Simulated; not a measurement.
```xyz
3
Lattice="3.3179 0.0000 0.0000 -1.6590 2.8734 0.0000 0.0000 0.0000 16.6581" Properties=species:S:1:pos:R:3 pbc="T T T"
W     0.0000    0.0000    0.0000
Se    0.0000    1.9156    1.6623
Se    0.0000    1.9156   14.9958
```

Space group P-6m2; a cell that goes back to a database of computed crystals (as listed there, or changed since), not necessarily the ambient phase.

Level of theory: DFT r2SCAN, scalar-relativistic, plane waves, PAW.

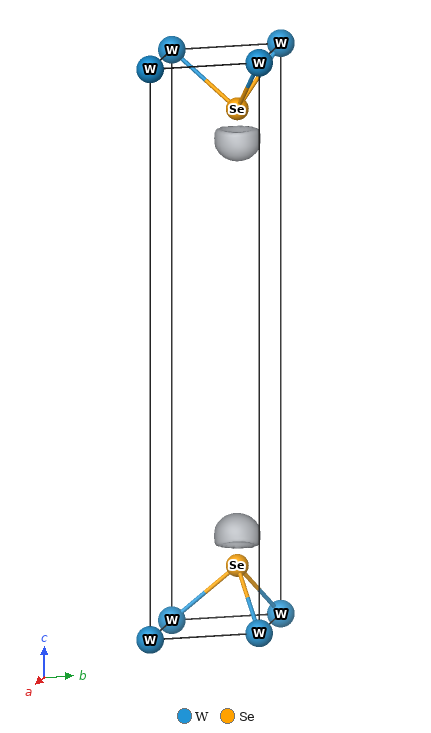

WSe2. Isosurface of the electron localisation function at 0.85 (grey), seen slightly off an axis. Only the valence region is drawn (cores and ρ < 0.01 e/Å³ removed). Sticks mark near contacts.

Core electrons are frozen (PAW), and the valence fields are smoothed inside the atomic spheres.

> Identify the bonds, lone pairs and shells in this picture.

The ELF exceeds this value in two lobes on Se, pointing away from the bonds (lone pairs), counted in one cell of 3 atoms. Regions shared between cells count once. Along the contacts the grid gives the following. W–Se (2.54 Å): the ELF is about 0.55 at the midpoint.

> Does the calculation give a band gap?

It is gapped, with a Kohn–Sham gap of 1.6 eV at the computed k-points (the band edges may lie off the mesh, which would make the gap smaller).

Cost: a run of the r2SCAN single point behind this (3 atoms in its input) took 78 s (wall time) on one thread of Intel Xeon at 2.5 GHz (Skylake/Cascade Lake), with a peak memory of 0.74 GiB. The command was `dft run input.yaml --threads 1 --pin off --max-ram 2560MiB --backend cpu --events-out ev --progress --plain --runs-dir out`. The host was shared with other jobs. The program was a development build.
